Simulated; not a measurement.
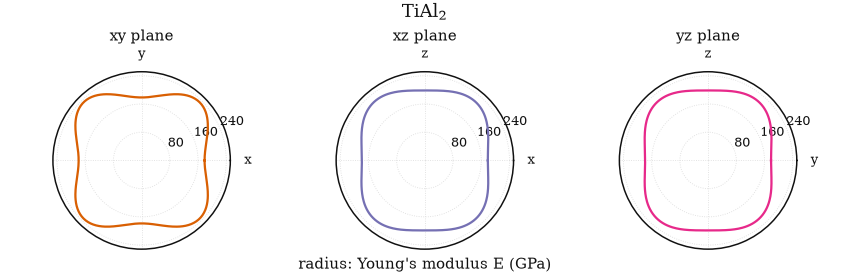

The plot gives the computed Young's modulus as a function of direction in the xy, xz and yz planes for TiAl₂, space group I4_1/amd (No. 141).

The given structure:
```xyz
12
Lattice="-1.9483 1.9483 11.9634 1.9483 -1.9483 11.9634 1.9483 1.9483 -11.9634" Properties=species:S:1:pos:R:3 pbc="T T T"
Ti    0.0000    1.9483    4.1174
Ti    0.0000    0.0000   22.0625
Ti    0.0000    1.9483    7.8460
Ti    0.0000    0.0000    1.8643
Al    0.0000    0.0000    9.8922
Al    0.0000    0.0000    5.9846
Al    0.0000    0.0000   17.9423
Al    1.9483    0.0000    8.0529
Al    1.9483    0.0000    3.9105
Al    1.9483    0.0000   11.9606
Al    1.9483    0.0000    0.0029
Al    0.0000    0.0000   14.0346
```

Computed with an electronic-structure code: elastic stress-strain coefficients at zero temperature from small strains of the given cell, Voigt order xx yy zz yz xz xy, Cartesian axes of the cell vectors; plane waves with PAW datasets, Γ-centred k mesh. Level: LDA, no spin polarisation.

```
         setting        value
     wave cutoff       420 eV
          k mesh     12×12×12
     occupations  Fermi–Dirac
  smearing width      0.15 eV
            ions      clamped
strain amplitude        0.005
```

> How anisotropic is Young's modulus?

Over all directions E runs from 179 to 240 GPa, a ratio of 1.34.

> What is E along the Cartesian axes and along their diagonal?

E is 179 GPa along x, 179 GPa along y and 198 GPa along z, and 240 GPa along the body diagonal x + y + z.

Caveats: metal sensitive to the k mesh.

Cost: the LDA elastic-constant run behind this (12 atoms in its input) took 7 min of wall time on 4 threads of Intel Xeon at 2.7 GHz, with a peak memory of 3.6 GiB. Command: `dft run input.yaml --threads 4 --pin off --max-ram 12288MiB --backend cpu --events-out ev --progress --plain --runs-dir out`. The host was shared, and the program was a development build.
